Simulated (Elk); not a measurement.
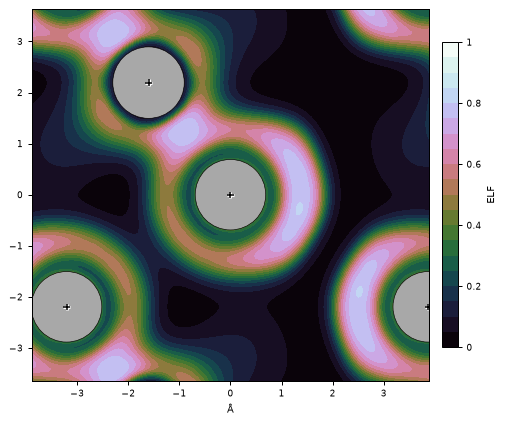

The ELF on a plane through atoms (crosses mark nuclei in the plane; grey discs cover the cores).

Level of theory: Kohn-Sham DFT of a periodic cell, PBE, APW+lo converged (Elk 11.2.3 (patched build)).

Candidates:
A. SiTe$_{2}$, a = 3.80 Å, b = 3.80 Å, c = 7.08 Å, α = 90.00°, β = 90.00°, γ = 120.00°. Space group P-3m1; a cell that goes back to a database of computed crystals (as listed there, or changed since), not necessarily the ambient phase.
B. PbO$_{2}$, a = 5.40 Å, b = 5.40 Å, c = 5.40 Å, α = 90.00°, β = 90.00°, γ = 90.00°. Space group Fm-3m; a cell that goes back to a database of computed crystals (as listed there, or changed since), not necessarily the ambient phase.
C. Cu$_{2}$S, a = 5.55 Å, b = 5.55 Å, c = 5.55 Å, α = 90.00°, β = 90.00°, γ = 90.00°. Space group Fm-3m; a cell that goes back to a database of computed crystals (as listed there, or changed since), not necessarily the ambient phase.

> Which system is this?

Candidate A: SiTe$_{2}$ on the (110) plane of the conventional cell, which holds Te and Si. Si–Te (2.72 Å): the ELF peaks at about 0.80 between the atoms.

Run times: 3 timed runs behind this (PBE single point; inputs of 3 atoms) took 34 to 96 s of wall time each, on 4 threads of various Arm Neoverse and Intel Xeon processors. Launch command: `OMP_NUM_THREADS=4 elk`. The hosts were shared with other jobs, which can slow a run.
